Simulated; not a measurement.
# What a change does: band-structure calculation on Re7Ru3

System: Re7Ru3 (slab, 10 atoms in the cell).
Method of run A: DFT PBEsol, scalar-relativistic, plane waves, PAW, no spin polarisation.

The structure derives from a Materials Project entry. Text and figures count atoms from 1; the logs count them from 0 in places.

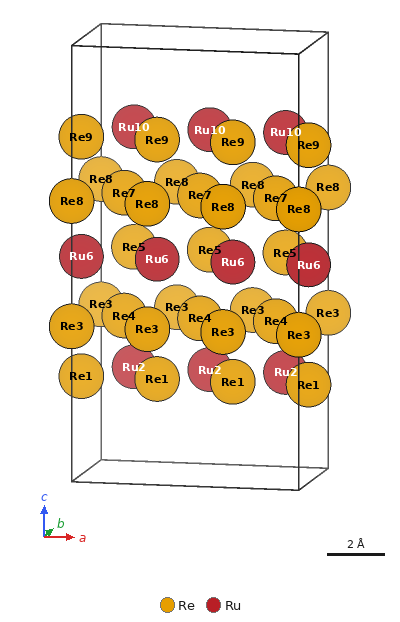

Figure 1. The structure (spheres-only view of the 3 × 1 repeat of the cell, with the vacuum cut short, seen slightly off an axis; atoms are numbered from 1 in the order of the input).

### The input, run A
```yaml
crystal:
  lattice:
    - [2.7295635868, 0.0, 0.0]
    - [0.0, 4.7618295385, 0.0]
    - [0.0, 0.0, 23.7574678962]
  atoms:
    - { symbol: Re, position: [0.0, 0.3305479754, 0.3202227314] }
    - { symbol: Ru, position: [0.5, 0.8339925038, 0.319865792] }
    - { symbol: Re, position: [0.0, 0.0015331091, 0.4058815392] }
    - { symbol: Re, position: [0.5, 0.501272547, 0.4077436409] }
    - { symbol: Re, position: [0.5, 0.8295397205, 0.5000000004] }
    - { symbol: Ru, position: [0.0, 0.3331099261, 0.5] }
    - { symbol: Re, position: [0.5, 0.50127255, 0.5922563599] }
    - { symbol: Re, position: [0.0, 0.0015331077, 0.5941184608] }
    - { symbol: Re, position: [0.0, 0.3305479792, 0.6797772673] }
    - { symbol: Ru, position: [0.5, 0.833992507, 0.680134208] }
basis:
  ecutwfc: 420
kpoints:
  mp_grid: { grid: [13, 7, 1] }
  band_path:
    path: [[0.5, 0, 0], [0, 0, 0], [0, 0.5, 0], [0.5, 0.5, 0], [0, 0, 0]]
    npoints: 12
hamiltonian:
  xc: pbesol
scf:
  occupations: { method: gaussian, width: 0.1 }
  n_extra_bands: 26
output:
  forces: true
  eigenvalues: true
  populations: true
  fatbands: true
  write_density: true
  write_potential: true
  elf: true
  volumetric_format: npy
efield:
  axis: 3
  dipole_correction: true
  ramp_width: 0.04
```

Launched with:
```bash
dft run input.yaml --threads 4 --pin off --max-ram 10240MiB --backend cpu --events-out ev --progress --plain --runs-dir out
```

Hardware: 4 threads of Arm Neoverse V2, 24 GiB of memory available, shared host.

### Output, shortened to warnings, some set-up lines, iterations and results (run A)
```
WARN: The output density's exchange-correlation potential varies sharply where the density is thin. Do not read a vacuum level from v_tot or v_xc, or from such a field of the output density. On a cell that repeats whose density bears no net charge and no dipole along the vacuum's axis use v_es (v_loc + v_h of the components); under efield.dipole_correction with no amplitude use v_es + v_field, …
Basis set: ecut = 420 eV, 6021 PW (Γ), exchange–correlation on 40×64×320 points (8 copies of the dense FFT grid, shifted against one another)
Symmetry: 2 space group operations
k-points: 28 of 91 (time reversal used)
Initial density: superposition of atomic densities (neutral atoms: chi_scale 0, normalization atom), corrected by the library's trained network
[...]
SCF iter   1: F=—  HF=-92606.404798 eV  |F-HF|=—  |Δ(HF+E_count)|=         —  Δρ=1.34e-2  dr2=2.86e0  ethr=1.77e-3  p=0.000 e·Å  D=2.47e-9 V/Å  ΔV_dip=-0.00 eV  …
SCF iter   2: F=—  HF=-92606.297401 eV  |F-HF|=—  |Δ(HF+E_count)|=   1.07e-1  Δρ=6.08e-3  dr2=1.93e-1  ethr=1.77e-3  p=0.000 e·Å  D=1.77e-5 V/Å  ΔV_dip=-0.00 eV  …
SCF iter   3: F=—  HF=-92606.278389 eV  |F-HF|=—  |Δ(HF+E_count)|=   1.90e-2  Δρ=2.67e-3  dr2=5.61e-2  ethr=1.26e-4  p=0.000 e·Å  D=2.91e-6 V/Å  ΔV_dip=-0.00 eV  …
SCF iter   4: F=—  HF=-92606.270659 eV  |F-HF|=—  |Δ(HF+E_count)|=   7.73e-3  Δρ=4.37e-4  dr2=1.96e-3  ethr=3.67e-5  p=0.000 e·Å  D=3.34e-6 V/Å  ΔV_dip=-0.00 eV  …
SCF iter   5: F=—  HF=-92606.270614 eV  |F-HF|=—  |Δ(HF+E_count)|=   4.53e-5  Δρ=1.38e-4  dr2=1.41e-4  ethr=1.28e-6  p=0.000 e·Å  D=2.06e-6 V/Å  ΔV_dip=-0.00 eV  …
SCF iter   6: F=—  HF=-92606.270638 eV  |F-HF|=—  |Δ(HF+E_count)|=   2.46e-5  Δρ=4.35e-5  dr2=8.71e-6  ethr=9.20e-8  p=0.000 e·Å  D=1.04e-6 V/Å  ΔV_dip=-0.00 eV  …
SCF iter   7: F=—  HF=-92606.270713 eV  |F-HF|=—  |Δ(HF+E_count)|=   7.51e-5  Δρ=1.52e-5  dr2=1.75e-6  ethr=5.69e-9  p=0.000 e·Å  D=5.39e-7 V/Å  ΔV_dip=-0.00 eV  …
SCF iter   8: F=—  HF=-92606.270713 eV  |F-HF|=—  |Δ(HF+E_count)|=   2.44e-7  Δρ=5.52e-6  dr2=1.17e-7  ethr=1.14e-9  p=0.000 e·Å  D=2.51e-7 V/Å  ΔV_dip=-0.00 eV  …
SCF iter   9: F=-92606.270714 eV  HF=-92606.270714 eV  |F-HF|=4.81e-8  |Δ(HF+E_count)|=   1.67e-7  Δρ=2.18e-6  dr2=3.21e-8  ethr=6.54e-11  p=0.000 e·Å  D=9.60e-8 V/Å  …
SCF 1 converged in 9 iterations: F = -92606.270714 eV  dr2 = 3.21e-8
NSCF: frozen V_eff on 49 k-points
efield: sawtooth ramp at fractional position 0.9800 (kept from the solve that this one continues, or follows in the run), width 0.0400; the density the first Hamiltonian is built on has a dipole p = 0.000 e·Å; the dipole correction subtracts the counter field D = 9.60e-8 V/Å, which shifts the + …
[...]
```

The input of run B differs as follows (lines with − go, lines with + come):
```diff
-  n_extra_bands: 26
+  n_extra_bands: 52
+magnetization:
+  noncollinear: true
+  spin_orbit: true
```

What does this change do to the results?

Spin–orbit coupling is switched on. The total energies belong to different models, so their difference says nothing on which is more stable or more accurate. The largest force goes from 0.010 to 0.073 eV/Å. The work function goes from 4.85 to 4.88 eV. The SCF takes 10 iterations against 9. On the same kind of shared host run B took about 9.6 times as long.

### Output, shortened to warnings, some set-up lines, iterations and results (run B)
```
WARN: The output density's exchange-correlation potential varies sharply where the density is thin. Do not read a vacuum level from v_tot or v_xc, or from such a field of the output density. On a cell that repeats whose density bears no net charge and no dipole along the vacuum's axis use v_es (v_loc + v_h of the components); under efield.dipole_correction with no amplitude use v_es + v_field, …
Basis set: ecut = 420 eV, 6021 PW (Γ), exchange–correlation on 40×64×320 points (8 copies of the dense FFT grid, shifted against one another)
Symmetry: 2 space group operations + 2 with time reversal
k-points: 28 of 91 (time reversal used)
Initial density: superposition of atomic densities (neutral atoms: chi_scale 0, normalization atom)
[...]
SCF iter   1: F=—  HF=-92804.315350 eV  |F-HF|=—  |Δ(HF+E_count)|=         —  Δρ=9.64e-2  dr2=1.02e2  dr2_m=0.00e0 (ungated)  ethr=3.10e-3  |M|=0.00e0 ∫|m|=0.00e0 μB  …
SCF iter   2: F=—  HF=-92800.459459 eV  |F-HF|=—  |Δ(HF+E_count)|=    3.86e0  Δρ=7.44e-2  dr2=4.14e1  dr2_m=0.00e0 (ungated)  ethr=3.10e-3  |M|=0.00e0 ∫|m|=0.00e0 μB  …
SCF iter   3: F=—  HF=-92795.732199 eV  |F-HF|=—  |Δ(HF+E_count)|=    4.73e0  Δρ=1.12e-2  dr2=1.18e0  dr2_m=0.00e0 (ungated)  ethr=3.10e-3  |M|=0.00e0 ∫|m|=0.00e0 μB  …
SCF iter   4: F=—  HF=-92795.526920 eV  |F-HF|=—  |Δ(HF+E_count)|=   2.05e-1  Δρ=3.45e-3  dr2=7.46e-2  dr2_m=0.00e0 (ungated)  ethr=7.72e-4  |M|=0.00e0 ∫|m|=0.00e0 μB  …
SCF iter   5: F=—  HF=-92795.518391 eV  |F-HF|=—  |Δ(HF+E_count)|=   8.53e-3  Δρ=1.16e-3  dr2=9.48e-3  dr2_m=0.00e0 (ungated)  ethr=4.87e-5  |M|=0.00e0 ∫|m|=0.00e0 μB  …
SCF iter   6: F=—  HF=-92795.518360 eV  |F-HF|=—  |Δ(HF+E_count)|=   3.05e-5  Δρ=3.90e-4  dr2=1.18e-3  dr2_m=0.00e0 (ungated)  ethr=6.19e-6  |M|=0.00e0 ∫|m|=0.00e0 μB  …
SCF iter   7: F=—  HF=-92795.518331 eV  |F-HF|=—  |Δ(HF+E_count)|=   2.95e-5  Δρ=1.54e-4  dr2=1.42e-4  dr2_m=0.00e0 (ungated)  ethr=7.73e-7  |M|=0.00e0 ∫|m|=0.00e0 μB  …
SCF iter   8: F=—  HF=-92795.518344 eV  |F-HF|=—  |Δ(HF+E_count)|=   1.31e-5  Δρ=6.16e-5  dr2=1.46e-5  dr2_m=0.00e0 (ungated)  ethr=9.25e-8  |M|=0.00e0 ∫|m|=0.00e0 μB  …
SCF iter   9: F=—  HF=-92795.518330 eV  |F-HF|=—  |Δ(HF+E_count)|=   1.42e-5  Δρ=1.74e-5  dr2=7.99e-7  dr2_m=0.00e0 (ungated)  ethr=9.54e-9  |M|=0.00e0 ∫|m|=0.00e0 μB  …
SCF iter  10: F=-92795.518331 eV  HF=-92795.518331 eV  |F-HF|=1.65e-7  |Δ(HF+E_count)|=   1.33e-6  Δρ=5.32e-6  dr2=6.18e-8  dr2_m=0.00e0 (ungated)  ethr=6.54e-11  |M|=0.00e0 …
SCF 1 converged in 10 iterations: F = -92795.518331 eV  dr2 = 6.18e-8
NSCF: frozen V_eff on 49 k-points
efield: sawtooth ramp at fractional position 0.9800 (kept from the solve that this one continues, or follows in the run), width 0.0400; the density the first Hamiltonian is built on has a dipole p = 0.000 e·Å; the dipole correction subtracts the counter field D = 9.87e-8 V/Å, which shifts the + …
[...]
```

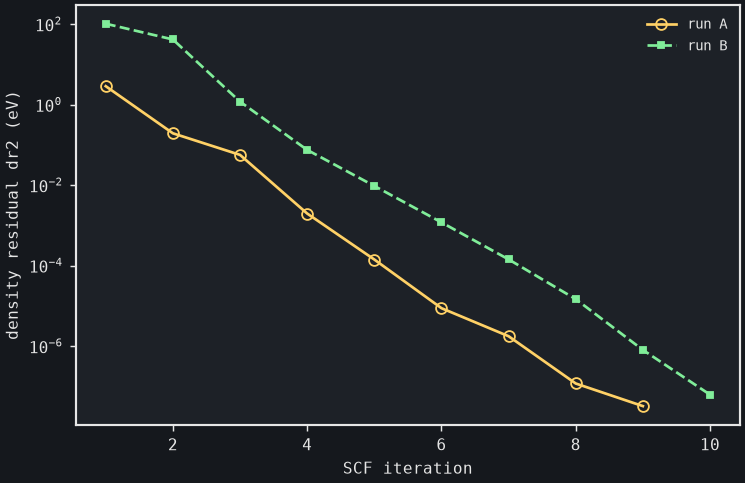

Figure 2. Convergence of the two runs: density residual dr2 against the SCF iteration. Run A takes 9 iterations in all, and run B takes 10.

### The two runs side by side

```tsv
quantity	run A	run B
outcome	converged	converged
free energy per atom (eV)	−9260.6271	−9279.5518
energy per atom, smearing taken to zero (eV)	−9260.6254	−9279.5502
gap on the mesh (eV)	0.00	0.00
work function (eV)	4.85	4.88
largest force (eV/Å)	0.010	0.073
SCF iterations	9	10
irreducible k-points	28	28
plane waves at Γ	6021	6021
net moment of the cell (μB)	–	0.00
absolute moment of the cell (μB)	–	0.00
wall time (shared host)	1.7 min	16 min
```

For both runs: Warnings: the exchange-correlation potential is rough where the density is thin. For run A: Spin–orbit coupling is left out, which matters for Re.
